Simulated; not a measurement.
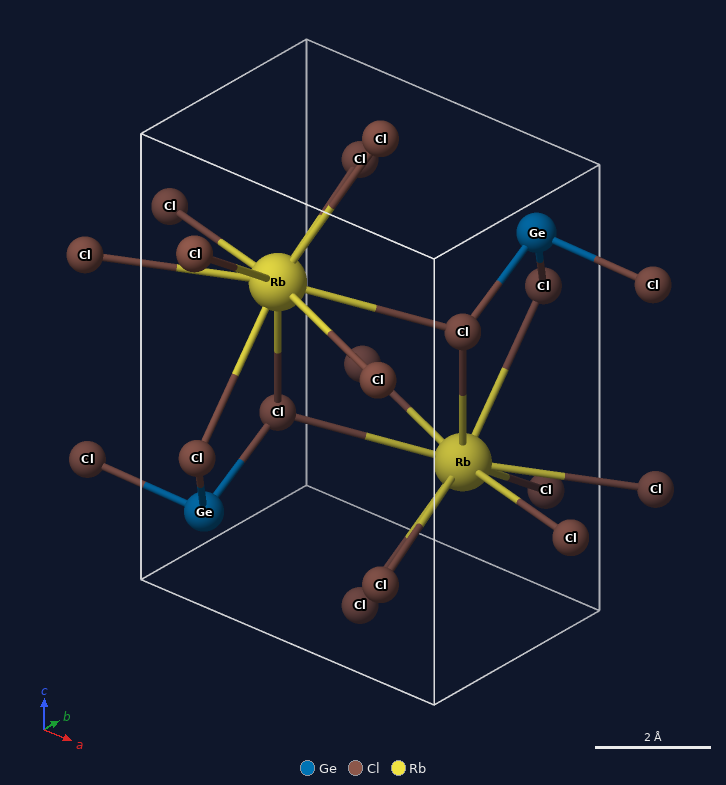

The crystal in a ball-and-stick representation, seen slightly off an axis. Lines trace the edges of the conventional unit cell. Some atoms of the next cells are drawn as well. Cell: a = 5.87 Å, b = 7.03 Å, c = 8.09 Å, α = 90.00°, β = 106.34°, γ = 90.00°.

About the cell: it is a structure as deposited in the Crystallography Open Database, scaled to 103.8 % of the listed volume, and it is unrelaxed. A calculation with the program used it as input.

> Describe the arrangement of the atoms.

The stoichiometry is RbGeCl3. The structure has P2_1/m (No. 11) symmetry and a primitive monoclinic lattice. The cell has 10 atoms, namely 2 Rb, 2 Ge, 6 Cl. Around each Ge lie three Cl in a trigonal pyramidal arrangement at about 2.3 Å. About every Cl there are three Rb and one Ge (about 3.4 to 3.8 Å to Rb, 2.3 Å to Ge). The neighbours of Rb are nine Cl at about 3.4 to 3.8 Å. With all bonds counted the structure is a three-dimensional framework. Leaving out the bonds to Rb, what remains is separate GeCl3 groups.

Method used: DFT, PAW plane waves, PBE. It ran with wavefunction cutoff 420 eV, k-points about 0.22 Å⁻¹ apart, Gaussian smearing of 0.039 eV, no spin polarisation.

> What does the calculation say: metal or gapped?

An insulator at this level, with a gap of 3.85 eV on the k-mesh.

> What does a Bader analysis give?

Rb +0.87 e; Ge +1.05 e; Cl -0.64 e.

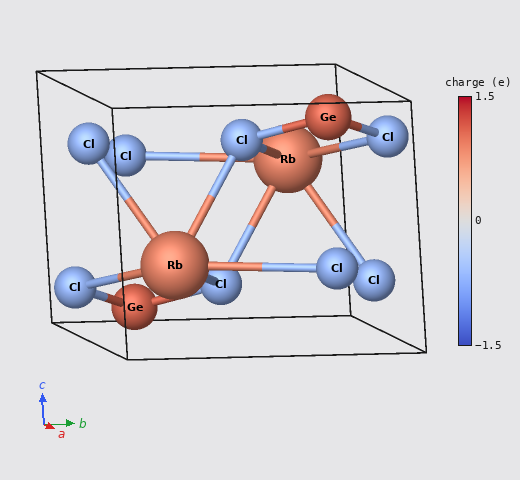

The atoms coloured by those charges. The run's cell of 10 atoms is drawn, so axes and origin can differ from the first picture.

> Is the structure relaxed at this level of theory?

No. The largest force is 0.10 eV/Å, on Cl. The pressure is 0.7 GPa, so the cell would expand.

Cost: the run behind this (10 atoms in its input) needed 2.2 min of wall time on one thread (processor not recorded). The program was a development build.
